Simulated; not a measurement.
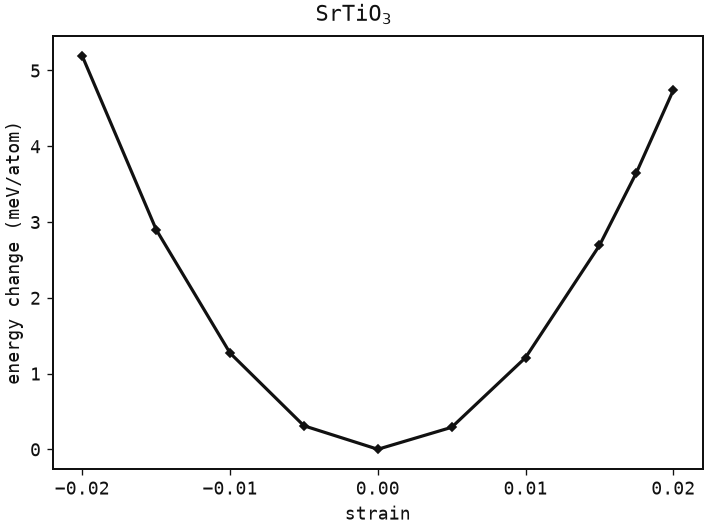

The picture above shows the energy change against strain for SrTiO₃, space group I4/mcm (No. 140).

Structure:
```yaml
crystal:
  lattice:
    - [-2.74354, 2.74354, 3.90431]
    - [2.74354, -2.74354, 3.90431]
    - [2.74354, 2.74354, -3.90431]
  atoms:
    - { symbol: Sr, position: [0.75000, 0.25000, 0.50000] }
    - { symbol: Sr, position: [0.25000, 0.75000, 0.50000] }
    - { symbol: Ti, position: [0.00000, 0.00000, 0.00000] }
    - { symbol: Ti, position: [0.50000, 0.50000, 0.00000] }
    - { symbol: O, position: [0.25000, 0.25000, 0.00000] }
    - { symbol: O, position: [0.75000, 0.75000, 0.00000] }
    - { symbol: O, position: [0.72535, 0.22535, 0.95071] }
    - { symbol: O, position: [0.22535, 0.27465, 0.50000] }
    - { symbol: O, position: [0.27465, 0.77465, 0.04929] }
    - { symbol: O, position: [0.77465, 0.72535, 0.50000] }
```

Computed with an electronic-structure code: homogeneous strain of a crystal along one Voigt pattern with engineering shear, fractional coordinates fixed, by plane-wave density functional theory with PAW datasets, free energies less that of the undisturbed cell; scalar-relativistic. Level: PBEsol, no spin polarisation.

| setting | value |
| --- | --- |
| wave cutoff | 420 eV |
| k mesh | 8×8×8 |
| occupations | Gaussian |
| smearing width | 0.05 eV |
| k shift | (0, 0, 0) (mesh steps) |
| start | relaxed |
| strain pattern | (0, 1, 0, 0, 0, 0) (xx yy zz yz xz xy with engineering shear) |

Question: At which strain is the energy change least?

Answer: The lowest computed point is at strain 0.0000 (0.00 meV/atom), in a single well.

Question: Which elastic constant follows from the slope of the stress, and how large is it?

Answer: The slope of stress against strain at the start, which at zero pressure is the clamped-ion constant C22, is 338 GPa.

Run times: 10 of the runs behind this (PBEsol single point; inputs of 10 atoms) needed 31 to 51 s of wall time each (median 35 s), on 2 threads of Intel Xeon at 2.5 GHz (Skylake/Cascade Lake). Launch command: `dft run input.yaml --threads 2 --pin off --max-ram 5120MiB --backend cpu --events-out ev --progress --plain --runs-dir out`. The hosts were shared with other jobs. The program was a development build.
